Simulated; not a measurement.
Run report: WS$_{2}$, geometry relaxation

- system: WS$_{2}$ (P-6m2, 3 atoms in the cell)
- method: DFT r2SCAN, scalar-relativistic, plane waves, PAW, no spin polarisation

The structure derives from a Materials Project entry. It belongs to a series of runs on one base structure; here: biaxial strain in the a-b plane, c and atoms relaxed: +4.5 %.

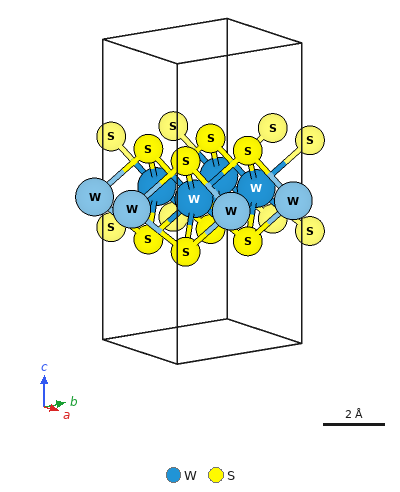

Fig. 1: The structure as given in the input (ball-and-stick view of the 2 × 2 repeat of the cell, with the vacuum cut short, seen slightly off an axis; neighbours outside the cell are drawn fainter). An atom can appear more than once, as a periodic image. Near neighbours in the periodic cell (some may lie outside the picture): W has 6 S at 2.44 Å; S has 3 W at 2.44 Å.

The input:
```yaml
crystal:
  lattice:
    - [3.3242446803, 0.0, 0.0]
    - [-1.6621223402, 2.8788803416, 0.0]
    - [0.0, 0.0, 16.4930700201]
  atoms:
    - { symbol: W, position: [0.3333333333, 0.6666666667, 0.0] }
    - { symbol: S, position: [0.6666666667, 0.3333333333, 0.9081801431] }
    - { symbol: S, position: [0.6666666667, 0.3333333333, 0.0918198569] }
basis:
  ecutwfc: 500
kpoints:
  mp_grid: { grid: [12, 12, 2] }
hamiltonian:
  xc: r2scan
scf:
  occupations: { method: gaussian, width: 0.02 }
output:
  forces: true
  stress: true
  eigenvalues: true
  write_density: true
  write_potential: true
  elf: true
  volumetric_format: npy
relax:
  adjacent_minimum: "off"
  f_tol: 0.008
  max_steps: 40
  cell: { stress_tol: 0.015, fix: [a, b, gamma] }
```

Run as:
```bash
dft run input.yaml --threads 1 --pin off --max-ram 2560MiB --backend cpu --events-out ev --progress --plain --runs-dir out
```

Log:
```
Engine: dft, x86_64-unknown-linux-gnu
Pseudopotentials: kind: paw
Pseudopotential: W, paw, valence charge 14, recommended cutoff 500 eV (meta_gga), W.paw
Pseudopotential: S, paw, valence charge 6, recommended cutoff 500 eV (meta_gga), S.paw
Functional definition: r2SCAN
  parameter k0 = 0.174
  parameter k1 = 0.065
  parameter a1 = 4.9479
  exchange = r2scan_x(k0 = k0, k1 = k1, a1 = a1)
  correlation = r2scan_c
Crystal: 3 atoms, lattice volume = 157.840 Å³
Basis set: ecut = 500 eV, 3925 PW (Γ), exchange–correlation on 100×100×500 points (64 copies of the dense FFT grid, shifted against one another)
Bands: 17, of which v1, the nominal top of the filled ones, is band 13 counted from 1 (12 counted from 0)
Symmetry: 12 space group operations
Space group: P-6m2 (ITA 187), of the structure as read, at distance tolerance 5.4e-5 Å
k-points: 38 of 288 (time reversal used)
Non-local potential: W, projectors of the file, l = 0: 3, l = 1: 2, l = 2: 2, l = 3: 1
Non-local potential: S, projectors of the file, l = 0: 2, l = 1: 2, l = 2: 2
PAW form: soft (Blöchl's): semilocal exchange-correlation on the pseudo side does not see the compensation charge
PAW frozen core: W, regenerated for the run's functional (the file was generated under x = pbe(κ = 0.804, μ = 0.2195149727645171), c = pbe(β = 0.06672455060314922))
PAW frozen core: S, regenerated for the run's functional (the file was generated under x = pbe(κ = 0.804, μ = 0.2195149727645171), c = pbe(β = 0.06672455060314922))
PAW one-centre angular grid: W, 590 points (default); XC on 160 Gauss nodes
PAW one-centre angular grid: S, 302 points (default); XC on 160 Gauss nodes
Initial density: superposition of atomic densities (neutral atoms: chi_scale 0, normalization atom), corrected by the library's trained network
Initial wavefunctions: pseudopotential atomic-orbital guess
Functional: x = r2scan, c = r2scan; τ floored in thin density (d = 2e-4 eV/Å³)
SCF iter   1: F=—  HF=-12211.358269 eV  |F-HF|=—  |Δ(HF+E_count)|=         —  Δρ=4.32e-3  dr2=1.82e-2  dr2_τ=6.65e-2  ethr=1.77e-3  ⟨swp⟩=9.3  Hψ=4499  notcnv=0
preconditioner: auto → none  [insulator: Δε(μ)=0.826 eV  Ē_g=8.779 eV  σ=0.020 eV  W_gap=1.00  n_scr=10 (ndim 8)  ℏωp=12.5 eV  f_vac=0.608  D(μ)=0.00/eV (n_scr^D=0)  ε∞_Penn≈3.0]
SCF iter   2: F=—  HF=-12211.418631 eV  |F-HF|=—  |Δ(HF+E_count)|=   6.04e-2  Δρ=3.24e-3  dr2=3.22e-2  dr2_τ=2.13e-3  ethr=6.99e-5  ⟨swp⟩=3.9  Hψ=1981  notcnv=0
SCF iter   3: F=—  HF=-12211.416120 eV  |F-HF|=—  |Δ(HF+E_count)|=   2.51e-3  Δρ=1.94e-3  dr2=5.77e-3  dr2_τ=5.80e-4  ethr=6.99e-5  ⟨swp⟩=3.0  Hψ=1199  notcnv=0
SCF iter   4: F=—  HF=-12211.417924 eV  |F-HF|=—  |Δ(HF+E_count)|=   1.80e-3  Δρ=6.84e-4  dr2=4.37e-4  dr2_τ=4.18e-5  ethr=2.22e-5  ⟨swp⟩=2.0  Hψ=1062  notcnv=0
SCF iter   5: F=—  HF=-12211.418557 eV  |F-HF|=—  |Δ(HF+E_count)|=   6.33e-4  Δρ=1.40e-4  dr2=4.46e-5  dr2_τ=1.88e-6  ethr=1.68e-6  ⟨swp⟩=2.8  Hψ=1424  notcnv=0
SCF iter   6: F=—  HF=-12211.418555 eV  |F-HF|=—  |Δ(HF+E_count)|=   2.10e-6  Δρ=3.10e-5  dr2=7.46e-7  dr2_τ=5.81e-8  ethr=1.72e-7  ⟨swp⟩=2.2  Hψ=934  notcnv=0
SCF iter   7: F=-12211.418556 eV  HF=-12211.418556 eV  |F-HF|=3.18e-8  |Δ(HF+E_count)|=   1.60e-6  Δρ=7.45e-6  dr2=5.89e-8  dr2_τ=5.58e-9  ethr=3.85e-10  ⟨swp⟩=15.2  Hψ=6486  notcnv=0
SCF 1 converged in 7 iterations: F = -12211.418556 eV  dr2 = 5.89e-8
  greatest PAW one-centre occupation: 0.999 electrons in one spin orbital (limit 2), on the W atom at site 0 (counted from 0), in its partial waves of l = 0
relax step   1: F+E_penalty+E_count = -12211.41855650 eV  Δ(F+E_penalty+E_count) = +0.000e0 eV  max|allowed force component| = 2.652e-3 eV/Å  Δτ_max = 0.0000 Å  P = -2.944 GPa  Ω = 157.840 Å³  fix = [a, b, gamma]  reactions: a -4.412, b -4.412 GPa  (7 SCF iters, dr2 threshold 1.00e-7 eV, accepted)
Initial density: handed on by an earlier stage of this run
Initial wavefunctions: pseudopotential atomic-orbital guess (no wavefunctions were taken with the density)
iter 1 solved again at ethr=3.44e-7 eV; its pass at ethr=3.10e-3 eV (dr2=8.95e-5 eV) is discarded
SCF iter   1: F=—  HF=-12211.418560 eV  |F-HF|=—  |Δ(HF+E_count)|=         —  Δρ=7.31e-6  dr2=5.69e-8  dr2_τ=5.20e-9  ethr=3.44e-7  ⟨swp⟩=4.1  Hψ=6726  notcnv=0
eigensolver tolerance schedule: the retry pair's looser diagonalisation over-reported the residual by 1573.59 of it (diagonalisation noise at 0.21 of the residual, at the tolerance the schedule requests for it); recorded, not acted on — ethr = c·dr2/N_el stays at c = 1.0e-1
preconditioner: auto → none  [insulator: Δε(μ)=0.841 eV  Ē_g=8.799 eV  σ=0.020 eV  W_gap=1.00  n_scr=10 (ndim 8)  ℏωp=12.5 eV  f_vac=0.608  D(μ)=0.00/eV (n_scr^D=0)  ε∞_Penn≈3.0]
SCF iter   2: F=—  HF=-12211.418557 eV  |F-HF|=—  |Δ(HF+E_count)|=   3.86e-6  Δρ=4.75e-6  dr2=5.21e-8  dr2_τ=5.81e-9  ethr=2.19e-10  ⟨swp⟩=4.0  Hψ=1668  notcnv=0
SCF iter   3: F=—  HF=-12211.418557 eV  |F-HF|=—  |Δ(HF+E_count)|=   2.14e-9  Δρ=3.22e-6  dr2=1.93e-8  dr2_τ=1.31e-9  ethr=2.00e-10  ⟨swp⟩=2.1  Hψ=936  notcnv=0
SCF iter   4: F=—  HF=-12211.418557 eV  |F-HF|=—  |Δ(HF+E_count)|=   6.73e-9  Δρ=1.71e-6  dr2=3.17e-9  dr2_τ=1.20e-10  ethr=7.41e-11  ⟨swp⟩=2.2  Hψ=876  notcnv=0
SCF iter   5: F=—  HF=-12211.418557 eV  |F-HF|=—  |Δ(HF+E_count)|=   3.94e-9  Δρ=4.11e-7  dr2=1.92e-10  dr2_τ=7.54e-12  ethr=1.22e-11  ⟨swp⟩=2.6  Hψ=1092  notcnv=0
SCF iter   6: F=—  HF=-12211.418557 eV  |F-HF|=—  |Δ(HF+E_count)|=  3.04e-10  Δρ=5.76e-8  dr2=3.53e-12  dr2_τ=2.48e-13  ethr=1.00e-12  ⟨swp⟩=2.5  Hψ=1204  notcnv=0
SCF iter   7: F=-12211.418557 eV  HF=-12211.418557 eV  |F-HF|=1.82e-12  |Δ(HF+E_count)|=  1.27e-11  Δρ=8.03e-9  dr2=5.40e-14  dr2_τ=6.05e-15  ethr=1.00e-12  ⟨swp⟩=7.8  Hψ=3622  notcnv=0
SCF 2 converged in 7 iterations: F = -12211.418557 eV  dr2 = 5.40e-14
relax step   2: F+E_penalty+E_count = -12211.41855653 eV  Δ(F+E_penalty+E_count) = -2.734e-8 eV  max|allowed force component| = 2.730e-3 eV/Å  Δτ_max = 0.0000 Å  P = -2.944 GPa  Ω = 157.840 Å³  fix = [a, b, gamma]  reactions: a -4.413, b -4.413 GPa  stress off target by 8.37e-3 GPa on what of the cell is left free  SCF on the basis re-selected at this cell (its energy is not comparable with the rows above)  (7 SCF iters)
```

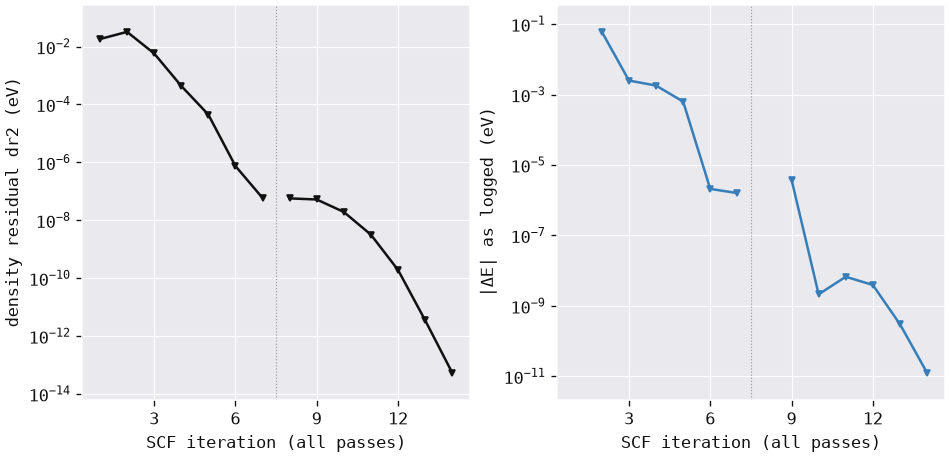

Fig. 2: Convergence of the self-consistent field: density residual dr2 and size of the energy change against the SCF iteration. The dotted lines part the SCF passes of the relaxation: geometry steps, rejected trials and re-solves on a re-selected basis. The passes take 7 and 7 iterations.

```
basis re-selected at this cell: Δ(F+E_penalty+E_count) = -2.734e-8 eV, ΔP = -0.000 GPa vs the last step (what re-selecting the basis moved, of the pressure what is left beyond the Pulay correction that the steps carried, after the strain that the cell walked since its last selection, with what the two solves' SCF thresholds leave and, on support functions, any second-order correction that the steps lacked; it is no measure of the basis error at this ecutwfc). This SCF's stress stands 8.37e-3 GPa from its target on what of the cell is left free (relax.cell.stress_tol is 1.50e-2 GPa) and its largest allowed force component is 2.73e-3 eV/Å (relax.f_tol is 8.00e-3 eV/Å): within both
WARN: The output density's exchange-correlation potential varies sharply where the density is thin. Do not read a vacuum level from v_tot or v_xc, or from such a field of the output density. On a cell that repeats whose density bears no net charge and no dipole along the vacuum's axis use v_es (v_loc + v_h of the components); under efield.dipole_correction with no amplitude use v_es + v_field, which holds any external_charges[].barrier, or the levels of the report's work_function block, which leave it out; under a non-zero efield.amplitude the vacuum is tilted and has no level; on a cell that repeats and bears such a dipole with no correction it is tilted too, and efield.dipole_correction with no amplitude gives each side of its ramp a level where efield: is served; in a cell that repeats whose density bears a net charge (total_charge, or a fill off its count) it is curved and has none; of a slab under crystal.periodic whose density bears no net charge use v_es, which has a level on each side, short of where the two are joined; of another it falls or rises all the way out and has none; of a slab beside external_charges read slab_vacuum_level instead, which it has where they leave it neutral. The grid or the basis barely resolves most such structure, and the values can differ between equally converged runs; as a rule a tighter scf.convergence.dr2_threshold does not remove it. Where the density itself ripples (under the LDA too) a higher basis.ecutwfc lessens it. The files hold the spikes' plane waves up to the density's cutoff. Files: v_tot_of_output_density and the like, and their columns of v_z.tsv (output.write_potential); v_xc_of_output_density and the like, and their columns of v_comp_z.tsv (output.write_potential_components). Measured: with its Gaussian average of σ = 0.25 Å subtracted twice, the exchange-correlation potential is over 0.1 eV at 2306 of the grid points where the equally averaged density (valence and model cores) is under 1e-3 e/Å³, and 0.701 eV at the most among them, at an averaged density of 1.2e-8 e/Å³. The input density's (outcome.potential() and, of a run that writes arrays, v_tot and v_xc) is over 0.1 eV, so measured, at 2252 points of its own thin density, 0.525 eV at the most. See output.write_potential in the manual, Limitations
SCF converged after 7 iterations
Free energy (F): -12211.418557 eV
Harris-Foulkes:  -12211.418557 eV  (|F-HF|=1.82e-12)
Internal energy: -12211.418557 eV  (E = F + TS)
E sigma→0 (E₀):  -12211.418557 eV
Fermi energy:    0.562768 eV
--- Per-component energies (eV) ---
  E_band       = -497.402802
  E_kinetic    = 661.242468
  E_local      = -11204.467371  (includes V_loc(G=0)·N_el)
  E_nonlocal   = 57.607990
  E_hartree    = 5278.086199
  E_xc         = -431.056862
  E_vxc        = -447.068968  (∫ρ·V_xc dr)
  E_paw        = -9811.934875  (= ΣΔE_a)
  E_vpaw       = -143.326798  (= ΣTr[D̂ρ^β])
  E_aug_tail   = -0.000047  (compensation charges beyond the density's cutoff)
  E_vtau       = 22.437523  (kinetic-family band-sum trace: ∫τ·v_τ [+ j·A + Jᵃ·Aᵃ] dr)
  E_ewald      = 3239.911424
  E_core_change = -0.807482  (= ΣΔE_core)
  E_smearing   = -0.000000  (= −TS)
  E_closure    = 0.000000  (closes the sum)
  Σ components = -12211.418557   (vs F -12211.418557, Δ=0.00e0)
--- Forces (eV/Å), atoms counted from 1 ---
  atom   1  W     -0.00000000    -0.00000000    -0.00000000
  atom   2  S      0.00000000     0.00000000     0.00272993
  atom   3  S     -0.00000000     0.00000000    -0.00272993
  max |Σ_I F_I| component: 5.64e-18 eV/Å
--- Stress (GPa, compression-positive) ---
       -4.412542       0.000000      -0.000000
        0.000000      -4.412542       0.000000
       -0.000000       0.000000      -0.008374
  P = ⅓ Tr σ = -2.9445 GPa (-29.445 kbar)
--- Band table (eV; the first three rows and the last of 38) ---
  k-point 0: bands = ["-76.3904", "-39.9260", "-39.9074", "-39.9074", "-15.4372", "-13.6432", "-6.4467", "-3.6505", "-3.6505", "-2.4030", "-2.4030", "-2.0056", "0.1425", "2.4407", "2.4407", "2.7436", "2.7436"]
  k-point 1: bands = ["-76.3904", "-39.9261", "-39.9074", "-39.9074", "-15.4372", "-13.6432", "-6.4467", "-3.6505", "-3.6505", "-2.4030", "-2.4030", "-2.0056", "0.1426", "2.4407", "2.4407", "2.7436", "2.7436"]
  k-point 2: bands = ["-76.3897", "-39.9233", "-39.9228", "-39.9110", "-15.3376", "-13.6129", "-6.3300", "-3.9058", "-3.5531", "-2.8359", "-2.5559", "-1.7276", "0.0221", "2.3756", "2.5797", "2.6427", "2.6441"]
  k-point 37: bands = ["-76.3792", "-40.0777", "-40.0509", "-39.8794", "-13.4235", "-13.0164", "-5.9303", "-5.6431", "-4.7529", "-4.3406", "-3.4563", "-2.4257", "-0.4241", "0.9833", "3.5330", "3.6163", "4.8415"]
--- Relaxed structure (1 steps of the walk, 1 accepted, 1 SCFs on fresh bases) ---
  F+E_penalty+E_count = -12211.41855653 eV   max|allowed force component| = 2.730e-3 eV/Å   (the final SCF, on the basis selected at the relaxed cell)
  cell:  # Å, volume = 157.8404 Å³
    - [3.3242446803374817, 2.8867615455603397e-11, 0.0]
    - [-1.6621223401937408, 2.878880341553106, 0.0]
    - [0.0, 0.0, 16.4930700201]
  atoms:
    - { symbol: W, position: [0.33333333333333326, 0.6666666666666665, 0.0] }
    - { symbol: S, position: [0.6666666666666666, 0.33333333333333326, 0.9081801431000001] }
    - { symbol: S, position: [0.6666666666666666, 0.33333333333333326, 0.0918198569] }
```

Trajectory as extended XYZ (Å, eV, eV/Å), 2 frames, from step=1 to step=2:
```
3
Lattice="3.3242 0.0000 0.0000 -1.6621 2.8789 0.0000 0.0000 0.0000 16.4931" Properties=species:S:1:pos:R:3:forces:R:3 step=1 energy=-12211.41856 pressure_GPa=-2.94
W     0.0000    1.9193    0.0000    0.0000   0.0000   0.0000
S     1.6621    0.9596   14.9787    0.0000   0.0000   0.0027
S     1.6621    0.9596    1.5144    0.0000   0.0000  -0.0027
3
Lattice="3.3242 0.0000 0.0000 -1.6621 2.8789 0.0000 0.0000 0.0000 16.4931" Properties=species:S:1:pos:R:3:forces:R:3 step=2 energy=-12211.41856 pressure_GPa=-2.94
W     0.0000    1.9193    0.0000    0.0000   0.0000   0.0000
S     1.6621    0.9596   14.9787    0.0000   0.0000   0.0027
S     1.6621    0.9596    1.5144    0.0000   0.0000  -0.0027
```

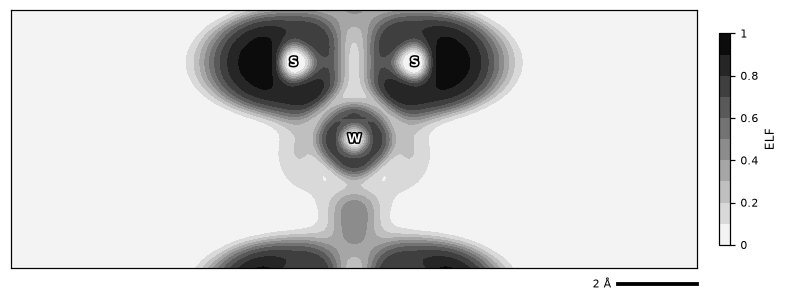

Fig. 3: ELF on the (110) plane of the conventional cell. The section cuts through W and S sites. W–S (2.44 Å): the ELF is about 0.50 at the midpoint. The strong features right at W lie inside the PAW spheres (semicore, d or f shells) and say nothing about bonding. In a PAW calculation such maps are meaningful between the atoms, not at the nuclei.

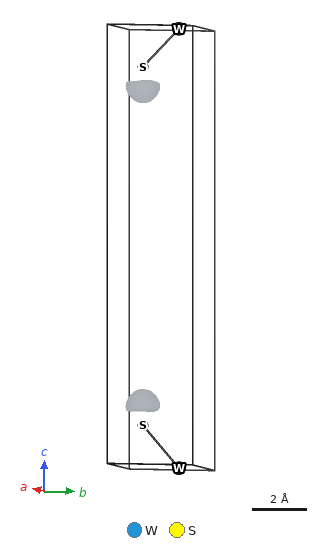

Fig. 4: Isosurface of the electron localisation function at 0.9 (grey), seen at an oblique angle. Core shells and regions of very low density are left out. Sticks mark near contacts. The outline is the cell set on symmetry axes. Values along some short contacts: W–S (2.44 Å): the ELF is about 0.50 at the midpoint.

Summary:

| quantity | value |
| --- | --- |
| outcome | converged |
| space group (tolerance 0.01 Å) | P-6m2 (187) |
| electrons treated | 26 |
| free energy | −12211.4186 eV |
| Fermi energy | 0.563 eV |
| gap on the k-point mesh | 0.84 eV |
| pressure | −2.94 GPa |
| final volume | 157.84 Å³ |
| largest force (length of the vector) at the end | 0.003 eV/Å |
| final cell | a = 3.324 Å, b = 3.324 Å, c = 16.493 Å, α = 90.00°, β = 90.00°, γ = 120.00° |
| hardware | 1 thread of AMD EPYC (Zen 3), 189 GiB of memory available, shared host |
| wall time | 1.8 min |
| peak memory | 0.72 GiB |

Warnings of the run: the exchange-correlation potential is rough where the density is thin. Spin–orbit coupling is left out, which matters for W.
